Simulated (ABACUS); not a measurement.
Single-point calculation at one volume of an equation of state, with input and output: ZrSe₂ (part 1 of 2)

The run: single-point calculation at one volume of an equation of state of ZrSe₂ (P-3m1, 3 atoms in the cell). Method and program: Kohn-Sham DFT of a periodic cell, PBEsol, PseudoDojo NC SR 0.4.1 PBEsol standard, no spin polarisation (ABACUS 3.10.1).

The structure derives from an entry of the Crystallography Open Database. It belongs to a series of runs on one base structure; here: volume scaled by 1.0.

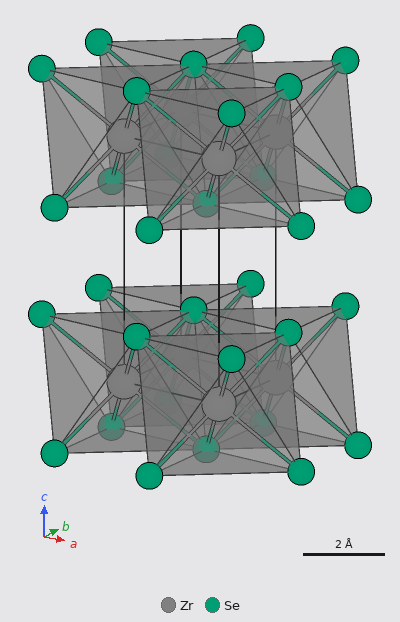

The structure (polyhedral view of the cell of the calculation, seen slightly off an axis; polyhedra are completed across the faces of the cell). An atom can appear more than once, as a periodic image.

## The input
```
INPUT_PARAMETERS
suffix              ZrSe2
calculation         scf
basis_type          pw
pseudo_dir          ./
symmetry            1
dft_functional      pbesol
ecutwfc             87
pseudo_rcut         7
nspin               1
nbands              27
ks_solver           dav
smearing_method     fd
smearing_sigma      0.00367493
scf_thr             1e-08
scf_nmax            100
mixing_type         broyden
mixing_beta         0.7
cal_force           1
cal_stress          1
kpar                4
```

## File STRU
```
ATOMIC_SPECIES
Zr 91.2240 Zr.upf
Se 78.9710 Se.upf

LATTICE_CONSTANT
1.8897261246

LATTICE_VECTORS
3.7980000000 0.0000000000 0.0000000000
-1.8990000000 3.2891644836 0.0000000000
0.0000000000 0.0000000000 6.1920000000

ATOMIC_POSITIONS
Direct

Zr
0.0
1
0.0000000000 0.0000000000 0.0000000000 1 1 1

Se
0.0
2
0.6666666667 0.3333333333 0.7500000000 1 1 1
0.3333333333 0.6666666667 0.2500000000 1 1 1
```

## File KPT
```
K_POINTS
0
Gamma
8 8 5 0 0 0
```

Run on 4 threads of Intel Xeon (Granite Rapids), 128 GiB of memory available, shared host.

Run as:
```bash
OMP_NUM_THREADS=1 mpirun -np 4 abacus > log
```

## What the program printed
```
ABACUS v3.10.1

               Atomic-orbital Based Ab-initio Computation at UStc

 ------------------------------------------------------------------------------------

 READING GENERAL INFORMATION
                           global_out_dir = OUT.ZrSe2/
                           global_in_card = INPUT
                               pseudo_dir = ./
                              orbital_dir =
                                    DSIZE = 4
                                    GSIZE = 1

 READING UNITCELL INFORMATION
                                    ntype = 2
                  lattice constant (Bohr) = 1.88973
              lattice constant (Angstrom) = 1

 READING ATOM TYPE 1
                               atom label = Zr
                      L=0, number of zeta = 1
                      L=1, number of zeta = 1
                      L=2, number of zeta = 1
             number of atom for this type = 1

 READING ATOM TYPE 2
                               atom label = Se
                      L=0, number of zeta = 1
                      L=1, number of zeta = 1
                      L=2, number of zeta = 1
             number of atom for this type = 2

                        TOTAL ATOM NUMBER = 3
DIRECT COORDINATES
    atom                   x                   y                   z     mag                  vx                  vy                  vz
taud_Zr1            0.0000000000        0.0000000000        0.0000000000  0.0000        0.0000000000        0.0000000000        0.0000000000
taud_Se1            0.6666666667        0.3333333333        0.7500000000  0.0000        0.0000000000        0.0000000000        0.0000000000
taud_Se2            0.3333333333        0.6666666667        0.2500000000  0.0000        0.0000000000        0.0000000000        0.0000000000

                          Volume (Bohr^3) = 521.997
                             Volume (A^3) = 77.3519

 Lattice vectors: (Cartesian coordinate: in unit of a_0)
               +3.798                  +0                  +0
               -1.899            +3.28916                  +0
                   +0                  +0              +6.192
 Reciprocal vectors: (Cartesian coordinate: in unit of 2 pi/a_0)
            +0.263296           +0.152014                  -0
                   -0           +0.304029                  -0
                   +0                  -0           +0.161499
 The esolver type has been set to : ksdft_pw

                PAO radial cut off (Bohr) = 7

 Read in pseudopotential file is Zr.upf
                     pseudopotential type = NC
          exchange-correlation functional = PBESOL
                 nonlocal core correction = 1
                        valence electrons = 12
                                     lmax = 2
                           number of zeta = 4
                     number of projectors = 6
                           L of projector = 0
                           L of projector = 0
                           L of projector = 1
                           L of projector = 1
                           L of projector = 2
                           L of projector = 2
                PAO radial cut off (Bohr) = 7

 Read in pseudopotential file is Se.upf
                     pseudopotential type = NC
          exchange-correlation functional = PBESOL
                 nonlocal core correction = 1
                        valence electrons = 16
                                     lmax = 2
                           number of zeta = 3
                     number of projectors = 6
                           L of projector = 0
                           L of projector = 0
                           L of projector = 1
                           L of projector = 1
                           L of projector = 2
                           L of projector = 2
     initial pseudo atomic orbital number = 28

 SETUP THE ELECTRONS NUMBER
            electron number of element Zr = 12
      total electron number of element Zr = 12
            electron number of element Se = 16
      total electron number of element Se = 32
            AUTOSET number of electrons:  = 44
                           occupied bands = 22
                                   NBANDS = 27
                                   NLOCAL = 27

%%%%%%%%%%%%%%%%%%%%%%%%%%%%%%%%%%%%%%%%%%%%%%%%%%%%%%%%%%%%%%%%%%%%%%%%%%%%%%%%%%%%%%%%%%%%%%%%%%%%%%%%%%
 Warning: the number of valence electrons in pseudopotential > 4 for Zr: [Kr] 4d2 5s2
 Warning: the number of valence electrons in pseudopotential > 6 for Se: [Ar] 3d10 4s2 4p4
 Pseudopotentials with additional electrons can yield (more) accurate outcomes, but may be less efficient.
 If you're confident that your chosen pseudopotential is appropriate, you can safely ignore this warning.
%%%%%%%%%%%%%%%%%%%%%%%%%%%%%%%%%%%%%%%%%%%%%%%%%%%%%%%%%%%%%%%%%%%%%%%%%%%%%%%%%%%%%%%%%%%%%%%%%%%%%%%%%%

 SETUP THE PLANE WAVE BASIS
 energy cutoff for charge/potential (unit:Ry) = 348
            fft grid for charge/potential = [ 45, 45, 72 ]
                        fft grid division = [ 1, 1, 1 ]
        big fft grid for charge/potential = [ 45, 45, 72 ]
                                     nbxx = 145800
                                     nrxx = 145800

 SETUP PLANE WAVES FOR CHARGE/POTENTIAL
                    number of plane waves = 57273
                         number of sticks = 1237

 PARALLEL PW FOR CHARGE/POTENTIAL
     PROC   COLUMNS(POT)             PW
        1           1237          57273
 --------------- sum -------------------
        1           1237          57273
                            number of |g| = 2605
                                  max |g| = 31.4779
                                  min |g| = 0

----------- Double Check Mixing Parameters Begin ------------
mixing_type: broyden
mixing_beta: 0.7
mixing_gg0: 1
mixing_gg0_min: 0.1
mixing_ndim: 8
----------- Double Check Mixing Parameters End ------------

 LATTICE VECTORS: (CARTESIAN COORDINATE: IN UNIT OF A0)
               +3.798                  +0                  +0
               -1.899            +3.28916                  +0
                   +0                  +0              +6.192
                       right hand lattice = 1
                                   NORM_A = 3.798
                                   NORM_B = 3.798
                                   NORM_C = 6.192
                           ALPHA (DEGREE) = 90
                           BETA  (DEGREE) = 90
                           GAMMA (DEGREE) = 120

 The lattice vectors have been changed (STRU_SIMPLE.cif)

(for optimal symmetric configuration:)
                             BRAVAIS TYPE = 4
                     BRAVAIS LATTICE NAME = 04. Hexagonal cell
                                    ibrav = 4
                                    IBRAV = 4
                                  BRAVAIS = HEXAGONAL CELL
                       LATTICE CONSTANT A = 3.798
                                C/A RATIO = 1.63033
Original cell was already a primitive cell.
                        ROTATION MATRICES = 24
              PURE POINT GROUP OPERATIONS = 12
                   SPACE GROUP OPERATIONS = 12
                                       C2 = 3
                                       C3 = 2
                                       C4 = 0
                                       C6 = 0
                                       S1 = 3
                                       S3 = 0
                                       S4 = 0
                                       S6 = 2
                              POINT GROUP = D_3d
                                       C2 = 3
                                       C3 = 2
                                       C4 = 0
                                       C6 = 0
                                       S1 = 3
                                       S3 = 0
                                       S4 = 0
                                       S6 = 2
               POINT GROUP IN SPACE GROUP = D_3d

 SETUP K-POINTS
                                    nspin = 1
                   Input type of k points = Monkhorst-Pack(Gamma)
                                   nkstot = 320
                       right hand lattice = 1
(for reciprocal lattice: )
                             BRAVAIS TYPE = 4
                     BRAVAIS LATTICE NAME = 04. Hexagonal cell
                                    ibrav = 4
                       right hand lattice = 1
(for k-lattice: )
                             BRAVAIS TYPE = 4
                     BRAVAIS LATTICE NAME = 04. Hexagonal cell
                                    ibrav = 4
                       right hand lattice = 1
                        ROTATION MATRICES = 24
                               nkstot_ibz = 40
K-POINTS REDUCTION ACCORDING TO SYMMETRY
     IBZ    DIRECT_X    DIRECT_Y    DIRECT_Z  WEIGHT  ibz2bz
       1  0.00000000  0.00000000  0.00000000  0.0031       0
       2 -0.12500000  0.12500000  0.00000000  0.0187       1
       3 -0.25000000  0.25000000  0.00000000  0.0187       2
       4 -0.37500000  0.37500000  0.00000000  0.0187       3
       5  0.50000000  0.50000000  0.00000000  0.0094       4
       6 -0.12500000  0.25000000  0.00000000  0.0187       9
       7 -0.25000000  0.37500000  0.00000000  0.0375      10
       8  0.50000000  0.37500000  0.00000000  0.0375      11
       9  0.50000000  0.25000000  0.00000000  0.0187      18
      10  0.37500000  0.37500000  0.00000000  0.0187      19
      11  0.00000000  0.00000000  0.20000000  0.0063      64
      12 -0.12500000  0.12500000  0.20000000  0.0187      65
      13 -0.25000000  0.25000000  0.20000000  0.0187      66
      14 -0.37500000  0.37500000  0.20000000  0.0187      67
      15  0.50000000  0.50000000  0.20000000  0.0187      68
      16  0.37500000 -0.37500000  0.20000000  0.0187      69
      17  0.25000000 -0.25000000  0.20000000  0.0187      70
      18  0.12500000 -0.12500000  0.20000000  0.0187      71
      19 -0.12500000  0.25000000  0.20000000  0.0375      73
      20 -0.25000000  0.37500000  0.20000000  0.0375      74
      21  0.50000000  0.37500000  0.20000000  0.0375      75
      22  0.37500000  0.50000000  0.20000000  0.0375      76
      23  0.37500000 -0.25000000  0.20000000  0.0375      77
      24  0.50000000  0.25000000  0.20000000  0.0375      82
      25  0.37500000  0.37500000  0.20000000  0.0375      83
      26  0.00000000  0.00000000  0.40000000  0.0063     128
      27 -0.12500000  0.12500000  0.40000000  0.0187     129
      28 -0.25000000  0.25000000  0.40000000  0.0187     130
      29 -0.37500000  0.37500000  0.40000000  0.0187     131
      30  0.50000000  0.50000000  0.40000000  0.0187     132
[... 10 further k points ...]

                               nkstot now = 40
[... K-POINTS DIRECT COORDINATES: 40 rows ...]

           k-point number in this process = 10
       minimum distributed K point number = 10
[... stars of the k points ...]

[... K-POINTS CARTESIAN COORDINATES: 10 rows ...]

[... K-POINTS DIRECT COORDINATES: 10 rows ...]

 SETUP PLANE WAVES FOR WAVE FUNCTIONS
     energy cutoff for wavefunc (unit:Ry) = 87
              fft grid for wave functions = [ 45, 45, 72 ]
                    number of plane waves = 9393
                         number of sticks = 367

 PARALLEL PW FOR WAVE FUNCTIONS
     PROC   COLUMNS(POT)             PW
        1            367           9393
 --------------- sum -------------------
        1            367           9393

 SETUP NONLOCAL PSEUDOPOTENTIALS IN PLANE WAVE BASIS
 Zr non-local projectors:
 projector 1 L=0
 projector 2 L=0
 projector 3 L=1
 projector 4 L=1
 projector 5 L=2
 projector 6 L=2
 Se non-local projectors:
 projector 1 L=0
 projector 2 L=0
 projector 3 L=1
 projector 4 L=1
 projector 5 L=2
 projector 6 L=2
      TOTAL NUMBER OF NONLOCAL PROJECTORS = 54

 Init Non-Local PseudoPotential table :
 Init Non-Local-Pseudopotential done.

                                     npwx = 7193

 Make real space PAO into reciprocal space.
       max mesh points in Pseudopotential = 701
     dq(describe PAO in reciprocal space) = 0.01
                                    max q = 1124

 number of pseudo atomic orbitals for Zr is 4
WARNING: norm of atomic wavefunction # 3 of atomic type Zr is 0.998132, renormalized
WARNING: norm of atomic wavefunction # 4 of atomic type Zr is 0.988444, renormalized

 number of pseudo atomic orbitals for Se is 3
WARNING: norm of atomic wavefunction # 2 of atomic type Se is 0.999994, renormalized
WARNING: norm of atomic wavefunction # 3 of atomic type Se is 0.999458, renormalized

 -------------------------------------------
 SELF-CONSISTENT
 -------------------------------------------
                                 init_chg = atomic

 PW ALGORITHM --------------- ION=   1  ELEC=   1--------------------------------

 Notice: Threshold on eigenvalues was too large.
 hsover_error=0.44 > DRHO=0.141891
 Origin diag ethr = 0.01
 New diag ethr = 0.000322479

 Density error is 0.142666354814
                          Error Threshold = 0.000322478835375
----------------------------------------------------------
     Energy           Rydberg                 eV
----------------------------------------------------------
 E_KohnSham     -585.8797251855      -7971.3026051965
 E_Harris       -584.3499465227      -7950.4888987047
 E_Fermi        0.6664474963         9.0674833671
----------------------------------------------------------

 PW ALGORITHM --------------- ION=   1  ELEC=   2--------------------------------

 Density error is 0.151810733605
                          Error Threshold = 0.000324241715487
----------------------------------------------------------
     Energy           Rydberg                 eV
----------------------------------------------------------
 E_KohnSham     -585.8889537425      -7971.4281661559
 E_Harris       -586.5594601699      -7980.5508741140
 E_Fermi        0.6628217750         9.0181528989
----------------------------------------------------------
```
